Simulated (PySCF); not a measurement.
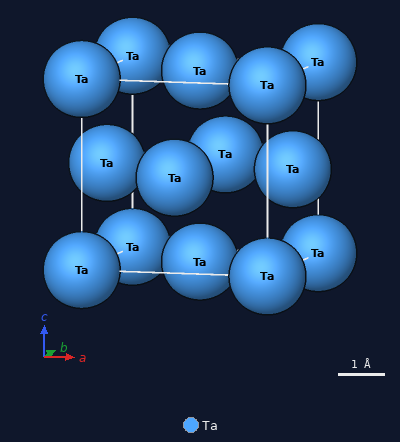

Figure 1. The structure as given in the input (spheres-only view of the cell 4 times as large as that of the calculation, set on its symmetry axes, seen slightly off an axis).

Run report: Ta, density-of-states run (part 1 of 2)

- system: Ta (Fm-3m, 1 atom in the cell)
- method: Kohn-Sham DFT of a periodic cell in Gaussian orbitals, PBE, DZVP-MOLOPT-SR/GTH-PBE, no spin polarisation (PySCF 2.14.0)

The structure derives from an entry of the Crystallography Open Database.

## Log
```
UserWarning: Electron number 13 and spin 0 are not consistent in cell

  warnings.warn('Electron number %d and spin %d are not consistent '
Discarded 0 diffused primitive functions, 0 contracted functions
time reversal: False
k-points in IBZ                         weights
  0:  0.000000,  0.000000,  0.000000    1/1728
  1:  0.500000,  0.500000,  0.000000    3/1728
  2:  0.500000,  0.500000,  0.500000    4/1728
  3:  0.583333,  0.583333, -0.000000    6/1728
  4:  0.583333,  0.583333,  0.583333    8/1728
  5:  0.666667,  0.666667, -0.000000    6/1728
  6:  0.666667,  0.666667,  0.333333    12/1728
  7:  0.666667,  0.666667,  0.666667    8/1728
  8:  0.750000,  0.416667,  0.416667    24/1728
  9:  0.750000,  0.500000,  0.250000    6/1728
 10:  0.750000,  0.750000,  0.000000    6/1728
 11:  0.750000,  0.750000,  0.250000    24/1728
 12:  0.750000,  0.750000,  0.333333    24/1728
 13:  0.750000,  0.750000,  0.416667    24/1728
 14:  0.750000,  0.750000,  0.500000    12/1728
 15:  0.750000,  0.750000,  0.750000    8/1728
 16:  0.833333,  0.416667,  0.416667    12/1728
 17:  0.833333,  0.500000,  0.333333    12/1728
 18:  0.833333,  0.500000,  0.500000    24/1728
 19:  0.833333,  0.583333,  0.250000    24/1728
 20:  0.833333,  0.583333,  0.333333    48/1728
 21:  0.833333,  0.583333,  0.416667    24/1728
 22:  0.833333,  0.583333,  0.583333    24/1728
 23:  0.833333,  0.666667,  0.333333    24/1728
 24:  0.833333,  0.666667,  0.416667    48/1728
 25:  0.833333,  0.666667,  0.500000    24/1728
 26:  0.833333,  0.833333,  0.000000    6/1728
 27:  0.833333,  0.833333,  0.166667    24/1728
 28:  0.833333,  0.833333,  0.250000    24/1728
 29:  0.833333,  0.833333,  0.333333    24/1728
 30:  0.833333,  0.833333,  0.416667    24/1728
 31:  0.833333,  0.833333,  0.500000    24/1728
 32:  0.833333,  0.833333,  0.583333    24/1728
 33:  0.833333,  0.833333,  0.666667    12/1728
 34:  0.833333,  0.833333,  0.833333    8/1728
 35:  0.916667,  0.500000,  0.416667    12/1728
 36:  0.916667,  0.500000,  0.500000    24/1728
 37:  0.916667,  0.583333,  0.333333    24/1728
 38:  0.916667,  0.583333,  0.416667    48/1728
 39:  0.916667,  0.583333,  0.500000    24/1728
 40:  0.916667,  0.583333,  0.583333    24/1728
 41:  0.916667,  0.666667,  0.250000    24/1728
 42:  0.916667,  0.666667,  0.333333    48/1728
 43:  0.916667,  0.666667,  0.416667    48/1728
 44:  0.916667,  0.666667,  0.500000    48/1728
 45:  0.916667,  0.666667,  0.583333    24/1728
 46:  0.916667,  0.666667,  0.666667    24/1728
 47:  0.916667,  0.750000,  0.166667    24/1728
 48:  0.916667,  0.750000,  0.250000    48/1728
 49:  0.916667,  0.750000,  0.333333    48/1728
 50:  0.916667,  0.750000,  0.416667    48/1728
 51:  0.916667,  0.750000,  0.500000    48/1728
 52:  0.916667,  0.750000,  0.583333    48/1728
 53:  0.916667,  0.750000,  0.666667    24/1728
 54:  0.916667,  0.750000,  0.750000    24/1728
 55:  0.916667,  0.833333,  0.416667    24/1728
 56:  0.916667,  0.833333,  0.500000    48/1728
 57:  0.916667,  0.833333,  0.583333    48/1728
 58:  0.916667,  0.833333,  0.666667    48/1728
 59:  0.916667,  0.833333,  0.750000    24/1728
 60:  0.916667,  0.916667, -0.000000    6/1728
 61:  0.916667,  0.916667,  0.083333    24/1728
 62:  0.916667,  0.916667,  0.166667    24/1728
 63:  0.916667,  0.916667,  0.250000    24/1728
 64:  0.916667,  0.916667,  0.333333    24/1728
 65:  0.916667,  0.916667,  0.416667    24/1728
 66:  0.916667,  0.916667,  0.500000    24/1728
 67:  0.916667,  0.916667,  0.583333    24/1728
 68:  0.916667,  0.916667,  0.666667    24/1728
 69:  0.916667,  0.916667,  0.750000    24/1728
 70:  0.916667,  0.916667,  0.833333    12/1728
 71:  0.916667,  0.916667,  0.916667    8/1728

******** <class 'pyscf.pbc.scf.smearing.SmearingKsymAdaptedKRKS'> ********
method = SmearingKsymAdaptedKRKS
initial guess = minao
damping factor = 0
level_shift factor = 0
DIIS = <class 'pyscf.scf.diis.CDIIS'>
diis_start_cycle = 1
diis_space = 8
diis_damp = 0
SCF conv_tol = 1e-07
SCF conv_tol_grad = None
SCF max_cycles = 60
direct_scf = True
direct_scf_tol = 1e-13

******** PBC SCF flags ********
N kpts (BZ) = 1728
N kpts (IBZ) = 72
Exchange divergence treatment (exxdiv) = ewald
    madelung (= occupied orbital energy shift) = 0.04791083184898373
    Total energy shift due to Ewald probe charge = -1/2 * Nelec*madelung = -0.311420407018
DF object = <pyscf.pbc.df.fft.FFTDF object>
XC functionals = pbe
small_rho_cutoff = 0
Uniform grid, mesh = [25 25 25]
Set gradient conv threshold to 0.000316228
nelec by numeric integration = 12.999999999999995
init E= -58.7446214754341
    sigma = 0.00183747  Optimized mu = 0.689907259214  entropy = 0.184107544516
nelec by numeric integration = 12.99999999999999
    Total E(T) = -58.2008030430057  Free energy = -58.2011413350955  E0 = -58.2009721890506
cycle= 1 E= -58.2008030430057  delta_E= 0.544  |g|= 2.03  |ddm|= 34.4
    sigma = 0.00183747  Optimized mu = 0.646867674524  entropy = 0.184845526409
nelec by numeric integration = 12.999999999999995
    Total E(T) = -58.2164833655444  Free energy = -58.2168230136538  E0 = -58.2166531895991
cycle= 2 E= -58.2164833655444  delta_E= -0.0157  |g|= 1.14  |ddm|= 26.7
    sigma = 0.00183747  Optimized mu = 0.66317362815  entropy = 0.173003044362
nelec by numeric integration = 12.999999999999996
    Total E(T) = -58.2249347954979  Free energy = -58.2252526834018  E0 = -58.2250937394498
cycle= 3 E= -58.2249347954979  delta_E= -0.00845  |g|= 0.0189  |ddm|= 8.46
    sigma = 0.00183747  Optimized mu = 0.662720726166  entropy = 0.173041816566
nelec by numeric integration = 12.999999999999995
    Total E(T) = -58.2249369170384  Free energy = -58.2252548761851  E0 = -58.2250958966117
cycle= 4 E= -58.2249369170384  delta_E= -2.12e-06  |g|= 0.000105  |ddm|= 0.134
    sigma = 0.00183747  Optimized mu = 0.662722582247  entropy = 0.17304174686
nelec by numeric integration = 12.999999999999995
    Total E(T) = -58.2249369172579  Free energy = -58.2252548762765  E0 = -58.2250958967672
cycle= 5 E= -58.2249369172579  delta_E= -2.19e-10  |g|= 5.77e-06  |ddm|= 0.00151
    sigma = 0.00183747  Optimized mu = 0.662722418833  entropy = 0.173041788369
nelec by numeric integration = 12.99999999999999
    Total E(T) = -58.2249369171816  Free energy = -58.2252548762764  E0 = -58.225095896729
Extra cycle  E= -58.2249369171816  delta_E= 7.63e-11  |g|= 3.51e-06  |ddm|= 9.09e-05
converged SCF energy = -58.2249369171816
levels (eV)
k  0.0000  0.0000  0.0000   -49.467 -15.722 -15.722 -15.722 9.965 18.552 18.552 18.552 21.578 21.578 32.469 38.014
k  0.5000  0.5000  0.0000   -49.349 -16.668 -16.086 -16.086 13.687 14.739 21.041 23.888 24.588 24.588 30.512 30.573
k  0.5000  0.5000  0.5000   -49.378 -16.731 -15.857 -15.857 13.464 18.335 18.335 18.766 23.906 23.906 28.211 33.275
k  0.5833  0.5833 -0.0000   -49.357 -16.611 -16.062 -16.062 13.797 14.917 20.025 23.628 23.628 23.694 31.701 31.701
k  0.5833  0.5833  0.5833   -49.384 -16.668 -15.848 -15.848 13.385 18.242 18.434 18.434 23.463 23.463 29.008 33.591
k  0.6667  0.6667 -0.0000   -49.378 -16.450 -15.997 -15.997 13.724 15.437 18.715 21.963 21.963 23.202 34.137 34.137
k  0.6667  0.6667  0.3333   -49.356 -16.406 -16.399 -15.961 15.358 16.061 17.720 20.714 22.781 25.125 30.160 30.846
k  0.6667  0.6667  0.6667   -49.400 -16.491 -15.823 -15.823 12.960 17.505 18.693 18.693 22.489 22.489 30.657 35.011
k  0.7500  0.4167  0.4167   -49.353 -16.523 -16.278 -16.006 14.804 15.763 18.376 21.321 23.651 26.098 27.795 31.975
k  0.7500  0.5000  0.2500   -49.349 -16.384 -16.384 -16.100 15.310 16.903 16.903 20.030 24.595 28.023 28.607 28.607
k  0.7500  0.7500  0.0000   -49.408 -16.221 -15.906 -15.906 12.747 16.251 18.799 20.503 20.503 22.601 36.815 36.816
k  0.7500  0.7500  0.2500   -49.363 -16.560 -16.125 -15.972 14.684 16.063 17.815 20.382 24.100 25.182 28.048 34.103
k  0.7500  0.7500  0.3333   -49.360 -16.557 -16.203 -15.948 15.072 16.208 17.856 20.106 23.400 25.640 27.818 33.247
k  0.7500  0.7500  0.4167   -49.365 -16.503 -16.226 -15.906 15.224 16.483 17.362 19.956 22.235 25.323 29.594 32.800
k  0.7500  0.7500  0.5000   -49.378 -16.451 -16.149 -15.857 14.651 16.876 17.148 19.868 21.198 25.157 30.705 33.804
k  0.7500  0.7500  0.7500   -49.422 -16.243 -15.790 -15.790 12.052 17.372 18.956 18.956 21.603 21.603 32.846 35.799
k  0.8333  0.4167  0.4167   -49.349 -16.594 -16.200 -16.050 14.251 15.239 19.461 22.505 24.080 26.679 27.512 31.594
k  0.8333  0.5000  0.3333   -49.349 -16.527 -16.236 -16.096 14.770 15.735 18.395 21.077 24.593 27.200 28.267 29.595
k  0.8333  0.5000  0.5000   -49.356 -16.570 -16.153 -16.029 14.333 15.394 18.752 21.817 24.221 25.321 28.658 33.047
k  0.8333  0.5833  0.2500   -49.353 -16.423 -16.353 -16.038 15.564 16.455 16.926 20.372 23.672 26.190 29.756 30.029
k  0.8333  0.5833  0.3333   -49.351 -16.463 -16.309 -16.066 15.253 16.226 17.463 20.493 24.071 27.165 27.997 30.574
k  0.8333  0.5833  0.4167   -49.355 -16.520 -16.209 -16.051 14.909 15.853 17.707 21.329 23.640 26.065 29.420 30.779
k  0.8333  0.5833  0.5833   -49.375 -16.490 -16.034 -15.972 14.175 15.854 17.909 20.708 23.182 23.884 30.822 34.884
k  0.8333  0.6667  0.3333   -49.356 -16.507 -16.255 -16.003 15.809 15.820 17.349 20.281 23.333 26.987 27.213 32.962
k  0.8333  0.6667  0.4167   -49.360 -16.502 -16.222 -15.986 15.405 16.226 16.977 20.576 22.997 25.824 29.038 32.415
k  0.8333  0.6667  0.5000   -49.371 -16.478 -16.133 -15.946 14.789 16.181 17.122 20.886 22.038 25.151 30.657 33.079
k  0.8333  0.8333  0.0000   -49.437 -15.979 -15.814 -15.814 11.364 17.244 19.426 19.426 19.925 22.065 35.297 38.345
k  0.8333  0.8333  0.1667   -49.400 -16.348 -15.898 -15.894 13.172 16.520 18.251 19.790 21.530 23.027 32.781 36.524
k  0.8333  0.8333  0.2500   -49.382 -16.526 -15.956 -15.915 13.956 16.682 17.827 19.531 23.070 23.792 30.035 34.973
k  0.8333  0.8333  0.3333   -49.371 -16.630 -16.010 -15.915 14.302 16.874 18.061 19.268 23.997 24.647 27.933 34.093
k  0.8333  0.8333  0.4167   -49.369 -16.639 -16.043 -15.894 14.396 16.984 18.176 19.147 23.305 25.244 27.825 34.015
k  0.8333  0.8333  0.5000   -49.378 -16.553 -16.044 -15.857 14.243 17.193 17.651 19.229 22.096 24.973 29.465 34.614
k  0.8333  0.8333  0.5833   -49.395 -16.402 -16.003 -15.815 13.571 16.925 17.988 19.527 20.860 24.075 31.640 35.560
k  0.8333  0.8333  0.6667   -49.415 -16.231 -15.922 -15.777 12.512 17.047 18.585 19.800 20.078 22.890 33.601 36.118
k  0.8333  0.8333  0.8333   -49.445 -15.987 -15.756 -15.756 11.009 17.779 18.934 18.934 21.288 21.288 34.520 35.411
k  0.9167  0.5000  0.4167   -49.349 -16.631 -16.126 -16.089 13.997 14.994 20.023 22.997 24.590 25.574 29.225 30.271
k  0.9167  0.5000  0.5000   -49.351 -16.636 -16.110 -16.071 13.873 14.910 20.206 23.277 24.374 24.945 29.550 31.350
k  0.9167  0.5833  0.3333   -49.351 -16.493 -16.310 -16.032 14.936 15.836 18.230 21.114 23.772 26.235 28.316 31.018
k  0.9167  0.5833  0.4167   -49.351 -16.572 -16.192 -16.064 14.431 15.397 18.911 22.002 24.176 26.398 28.154 31.137
k  0.9167  0.5833  0.5000   -49.356 -16.587 -16.102 -16.059 14.099 15.157 19.182 22.700 23.630 24.921 30.288 31.435
Mulliken charges [-0.]

WARN: Occupied band above Fermi level:
k=33, mo_e=[-1.815229 -0.602749 -0.588106 -0.581174  0.498711  0.621965  0.66105
  0.717591  0.766588  0.884743  1.162745  1.306801  1.372273  1.517583
  1.579141  1.737293  1.873925  1.88947   2.012801  2.312342  2.319403
  2.409404  2.638104  2.699118  3.25037   5.56402 ], mo_occ=[2.       2.       2.       2.       2.       2.       1.426044 0.
 0.       0.       0.       0.       0.       0.       0.       0.
 0.       0.       0.       0.       0.       0.       0.       0.
 0.       0.      ]

WARN: Occupied band above Fermi level:
k=46, mo_e=[-1.815229 -0.602749 -0.588106 -0.581174  0.498711  0.621965  0.66105
  0.717591  0.766588  0.884743  1.162745  1.306801  1.372273  1.517583
  1.579141  1.737293  1.873925  1.88947   2.012801  2.312342  2.319403
  2.409404  2.638104  2.699118  3.25037   5.56402 ], mo_occ=[2.       2.       2.       2.       2.       2.       1.426044 0.
 0.       0.       0.       0.       0.       0.       0.       0.
 0.       0.       0.       0.       0.       0.       0.       0.
 0.       0.      ]

WARN: Occupied band above Fermi level:
k=110, mo_e=[-1.815229 -0.602749 -0.588106 -0.581174  0.498711  0.621965  0.66105
  0.717591  0.766588  0.884743  1.162745  1.306801  1.372273  1.517583
  1.579141  1.737293  1.873925  1.88947   2.012801  2.312342  2.319403
  2.409404  2.638104  2.699118  3.25037   5.56402 ], mo_occ=[2.       2.       2.       2.       2.       2.       1.426044 0.
 0.       0.       0.       0.       0.       0.       0.       0.
 0.       0.       0.       0.       0.       0.       0.       0.
 0.       0.      ]

WARN: Occupied band above Fermi level:
k=123, mo_e=[-1.815229 -0.602749 -0.588106 -0.581174  0.498711  0.621965  0.66105
  0.717591  0.766588  0.884743  1.162745  1.306801  1.372273  1.517583
  1.579141  1.737293  1.873925  1.88947   2.012801  2.312342  2.319403
  2.409404  2.638104  2.699118  3.25037   5.56402 ], mo_occ=[2.       2.       2.       2.       2.       2.       1.426044 0.
 0.       0.       0.       0.       0.       0.       0.       0.
 0.       0.       0.       0.       0.       0.       0.       0.
 0.       0.      ]

WARN: Occupied band above Fermi level:
k=297, mo_e=[-1.815229 -0.602749 -0.588106 -0.581174  0.498711  0.621965  0.66105
  0.717591  0.766588  0.884743  1.162745  1.306801  1.372273  1.517583
  1.579141  1.737293  1.873925  1.88947   2.012801  2.312342  2.319403
  2.409404  2.638104  2.699118  3.25037   5.56402 ], mo_occ=[2.       2.       2.       2.       2.       2.       1.426044 0.
 0.       0.       0.       0.       0.       0.       0.       0.
 0.       0.       0.       0.       0.       0.       0.       0.
 0.       0.      ]

WARN: Occupied band above Fermi level:
k=317, mo_e=[-1.815229 -0.602749 -0.588106 -0.581174  0.498711  0.621965  0.66105
  0.717591  0.766588  0.884743  1.162745  1.306801  1.372273  1.517583
  1.579141  1.737293  1.873925  1.88947   2.012801  2.312342  2.319403
  2.409404  2.638104  2.699118  3.25037   5.56402 ], mo_occ=[2.       2.       2.       2.       2.       2.       1.426044 0.
 0.       0.       0.       0.       0.       0.       0.       0.
 0.       0.       0.       0.       0.       0.       0.       0.
 0.       0.      ]

WARN: Occupied band above Fermi level:
k=350, mo_e=[-1.815229 -0.602749 -0.588106 -0.581174  0.498711  0.621965  0.66105
  0.717591  0.766588  0.884743  1.162745  1.306801  1.372273  1.517583
  1.579141  1.737293  1.873925  1.88947   2.012801  2.312342  2.319403
  2.409404  2.638104  2.699118  3.25037   5.56402 ], mo_occ=[2.       2.       2.       2.       2.       2.       1.426044 0.
 0.       0.       0.       0.       0.       0.       0.       0.
 0.       0.       0.       0.       0.       0.       0.       0.
 0.       0.      ]

WARN: Occupied band above Fermi level:
k=396, mo_e=[-1.815229 -0.602749 -0.588106 -0.581174  0.498711  0.621965  0.66105
  0.717591  0.766588  0.884743  1.162745  1.306801  1.372273  1.517583
  1.579141  1.737293  1.873925  1.88947   2.012801  2.312342  2.319403
  2.409404  2.638104  2.699118  3.25037   5.56402 ], mo_occ=[2.       2.       2.       2.       2.       2.       1.426044 0.
 0.       0.       0.       0.       0.       0.       0.       0.
 0.       0.       0.       0.       0.       0.       0.       0.
 0.       0.      ]

WARN: Occupied band above Fermi level:
k=442, mo_e=[-1.815229 -0.602749 -0.588106 -0.581174  0.498711  0.621965  0.66105
  0.717591  0.766588  0.884743  1.162745  1.306801  1.372273  1.517583
  1.579141  1.737293  1.873925  1.88947   2.012801  2.312342  2.319403
  2.409404  2.638104  2.699118  3.25037   5.56402 ], mo_occ=[2.       2.       2.       2.       2.       2.       1.426044 0.
 0.       0.       0.       0.       0.       0.       0.       0.
 0.       0.       0.       0.       0.       0.       0.       0.
 0.       0.      ]

WARN: Occupied band above Fermi level:
k=473, mo_e=[-1.815229 -0.602749 -0.588106 -0.581174  0.498711  0.621965  0.66105
  0.717591  0.766588  0.884743  1.162745  1.306801  1.372273  1.517583
  1.579141  1.737293  1.873925  1.88947   2.012801  2.312342  2.319403
  2.409404  2.638104  2.699118  3.25037   5.56402 ], mo_occ=[2.       2.       2.       2.       2.       2.       1.426044 0.
 0.       0.       0.       0.       0.       0.       0.       0.
 0.       0.       0.       0.       0.       0.       0.       0.
 0.       0.      ]
```
